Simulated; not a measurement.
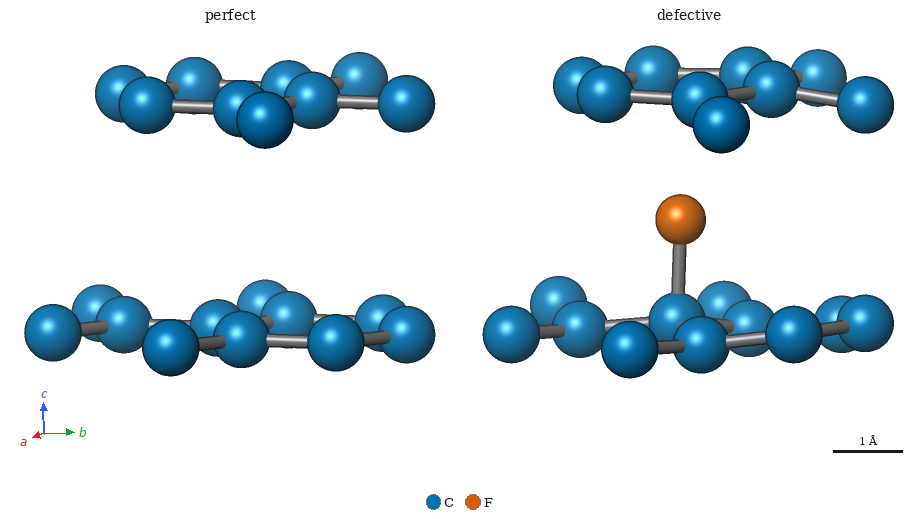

Left: perfect C. Right: the same region with one point defect, after relaxing the atoms in a supercell of 18 sites. Style: ball-and-stick. Shown: the atoms within 3.3 Å of one point, slightly off an axis.

Method: DFT PBE+D3(BJ), scalar-relativistic, plane waves, PAW. Set-up: plane-wave cutoff 420 eV; k-point mesh 3 × 3 × 2; occupations gaussian; smearing width 0.01 eV; mesh shifted by (0, 0, 0.5); collinear spin. The cell is small and the k-mesh coarse, so the numbers are rough. The axes drawn are those of the host's conventional cell.

Q: Which defect is it?

A: An extra fluorine atom is put between the host's atoms (an interstitial).

The charge state of the cell is 0.

Q: What does the relaxation do around it?

A: The F atom starts with 7 C at 1.90 to 2.21 Å around its place and ends with 1 C at 1.48 Å. Of the host's atoms, a carbon atom moves furthest from its site, by 0.20 Å. The F atom itself moves 0.37 Å from where it was put. Relaxing the atoms from the host's sites lowers the energy by 1.74 eV. At a tolerance of 0.02 Å the relaxed supercell has space group Cm.

Wall time of the runs, where recorded: PBE+D3(BJ) single point (18 atoms), 1.2 s on 4 threads of Arm Neoverse V2; PBE+D3(BJ) relaxation (19 atoms), 1.8 min on 4 threads of AMD EPYC 7R43 (Zen 3). This isn't a like-for-like benchmark. The machines were shared with other jobs. The program was a development build.
